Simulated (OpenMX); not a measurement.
**MoS2: 7 runs along one coordinate**

System: MoS2 (3 atoms in the cell).
Method: Kohn-Sham DFT of a periodic cell, LDA, OpenMX 2013 LDA set, no spin polarisation (OpenMX 3.8.5).

The 7 runs differ only in the geometry, by an even scaling of the cell at fixed fractional positions. The structure derives from a Materials Project entry.

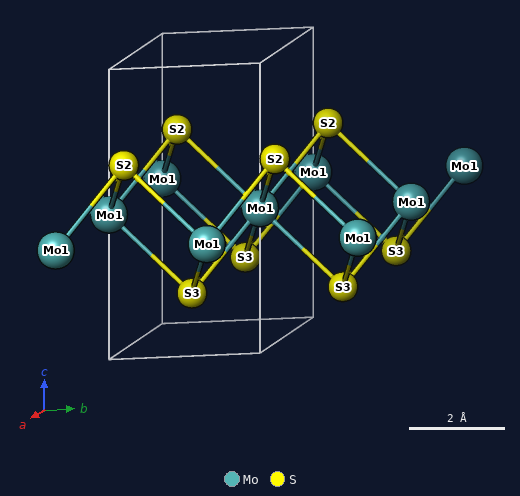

Figure 1. The structure of run 4 (ball-and-stick view of the cell of the calculation, repeated 2 × 2 × 1, seen slightly off an axis; atoms are numbered from 1 in the order of the input). An atom can appear more than once, as a periodic image.

### Input of run 4
```
System.CurrrentDirectory             ./
System.Name                          MoS2
DATA.PATH                            ./DFT_DATA13
level.of.stdout                      1
level.of.fileout                     0
Species.Number                       2
<Definition.of.Atomic.Species
  Mo  Mo7.0-s3p2d2           Mo_CA13
  S   S7.0-s2p2d1f1          S_CA13
Definition.of.Atomic.Species>

Atoms.Number                         3
Atoms.SpeciesAndCoordinates.Unit     FRAC
<Atoms.SpeciesAndCoordinates
    1  Mo    0.0000000000    0.0000000000    0.5000000000   7.000  7.000
    2  S     0.6666666667    0.3333333333    0.7446806800   3.000  3.000
    3  S     0.3333333333    0.6666666667    0.2553193200   3.000  3.000
Atoms.SpeciesAndCoordinates>

Atoms.UnitVectors.Unit               Ang
<Atoms.UnitVectors
     3.2274645616    0.0000000000    0.0000000000
    -1.6137322808    2.7950663001    0.0000000000
     0.0000000000    0.0000000000    6.3124734200
Atoms.UnitVectors>

scf.XcType                           LDA
scf.SpinPolarization                 off
scf.ElectronicTemperature            580.226
scf.energycutoff                     400.0
scf.maxIter                          100
scf.EigenvalueSolver                 band
scf.Kgrid                            9 9 5
scf.Mixing.Type                      rmm-diisk
scf.Init.Mixing.Weight               0.05
scf.Min.Mixing.Weight                0.001
scf.Max.Mixing.Weight                0.3
scf.Mixing.History                   25
scf.Mixing.StartPulay                8
scf.criterion                        1.0e-8
scf.stress.tensor                    on
MD.Type                              nomd
Band.dispersion                      on
Band.Nkpath                          9
<Band.kpath
   12   0.000000  0.000000  0.000000    0.500000  0.000000  0.000000  G M
    7   0.500000  0.000000  0.000000    0.333333  0.333333  0.000000  M K
   14   0.333333  0.333333  0.000000    0.000000  0.000000  0.000000  K G
    5   0.000000  0.000000  0.000000    0.000000  0.000000  0.500000  G A
   12   0.000000  0.000000  0.500000    0.500000  0.000000  0.500000  A L
    7   0.500000  0.000000  0.500000    0.333333  0.333333  0.500000  L H
   14   0.333333  0.333333  0.500000    0.000000  0.000000  0.500000  H A
    5   0.500000  0.000000  0.500000    0.500000  0.000000  0.000000  L M
    5   0.333333  0.333333  0.000000    0.333333  0.333333  0.500000  K H
Band.kpath>
```

Command:
```bash
openmx MoS2.dat -nt 1 > MoS2.std
```

Run 5 has the same physical settings and fractional positions; its lattice vectors (Å) are:
```
   3.248839    0.000000    0.000000
  -1.624420    2.813577    0.000000
   0.000000    0.000000    6.354279
```

### Results, with one run withheld

```csv
run,volume per atom (Å³),"free energy per atom, from the lowest run given (meV)"
1,17.843,13.12
2,18.222,2.62
3,18.602,0.00
4,18.982,4.44
5,19.361,?
6,19.741,31.59
7,20.120,53.00
```

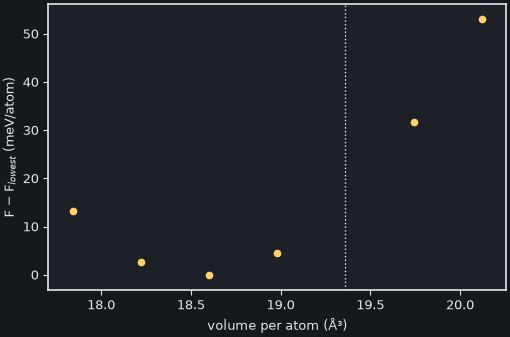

Figure 2. Free energy per atom of the runs given; the dotted line marks run 5.

Estimate the energy of run 5 from the others.

A cubic polynomial in V^(−2/3) (the Birch–Murnaghan form), fitted to the 6 runs given, misses them by under 0.01 meV per atom. With x = V^(−2/3) − 0.14099 Å⁻², it reads F = 2.7487 − 3260.2 x + 9.3672e+05 x² + 1.533e+06 x³ (meV per atom). At run 5 it gives 15.18 meV per atom, and the run itself gives 15.19. The fit has its minimum at 18.546 Å³ per atom, where V d²F/dV² gives 148 GPa. Cell shape and fractional positions are held, so this is the stiffness under even scaling; the relaxed bulk modulus wasn't computed and can be far lower in a crystal of layers, chains or molecules like this one.

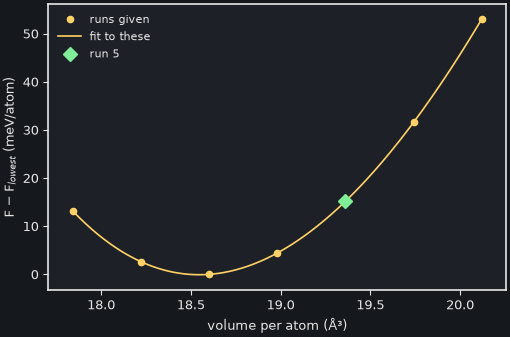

Figure 3. The fit and the withheld run.

### Some lines of the output (run 5)
```
[...]
  Cell_Volume =    391.967300393080 (Bohr^3)
        Total energy (Hartree) at MD = 1
   kloop=0
   kloop=1
   kloop=202
```

Notes: With a small basis of atomic orbitals these values can differ much from converged plane-wave results.

Wall-clock times with 3 atoms in the input: LDA single point (6 runs), 2.6 to 3 min each; LDA band structure, 3.1 min. They ran on one thread of AMD EPYC 7R43 (Zen 3). This isn't a like-for-like benchmark. The hosts were shared, so the times are rough.
